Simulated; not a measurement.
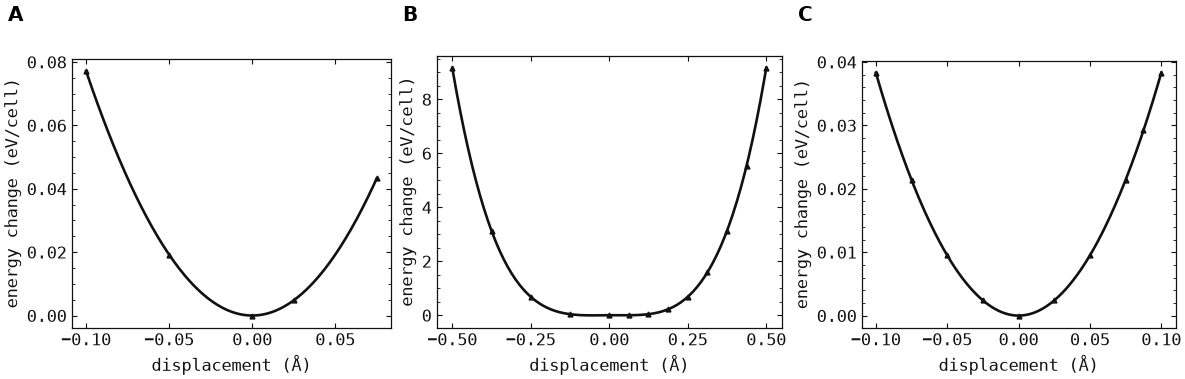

Each panel shows the energy change against displacement for one of these solids: Al₂Cu, Fm-3m (No. 225), 15.6 Å³/atom, moved element Cu, direction [0.0, -0.81652, -0.57732]; Ta₂O₅, Pmmm (No. 47), 13.0 Å³/atom, moved element Ta, direction [0.0, 1.0, 0.0]; Ti₃Al, P6_3/mmc (No. 194), 16.1 Å³/atom, moved element Ti, direction [0.57735, 0.57735, 0.57735].

Method: all atoms of one element of a crystal moved along a line, all else fixed, by plane-wave density functional theory with PAW datasets, free energies less that of the undisturbed cell, pressure positive in compression; scalar-relativistic. Level: PBEsol, no spin polarisation.

Match the panels to the solids.

A is Ti₃Al (energy change from 0.0000 eV/cell to 0.0771 eV/cell); B is Ta₂O₅ (energy change from 0.00 eV/cell to 9.16 eV/cell); C is Al₂Cu (energy change from 0.0000 eV/cell to 0.0383 eV/cell).

For Ta₂O₅, limits of the calculation: atoms far too close at some points of the scan.

Time and hardware: 19 of the runs behind this (PBEsol single point; inputs of 3 to 8 atoms) needed 5.9 to 62 s of wall time each (median 11 s), on 1 to 2 threads of AMD EPYC 9R45 (Zen 5) or Intel Xeon 6975P-C (Granite Rapids). The hosts were shared with other jobs. The program was a development build.
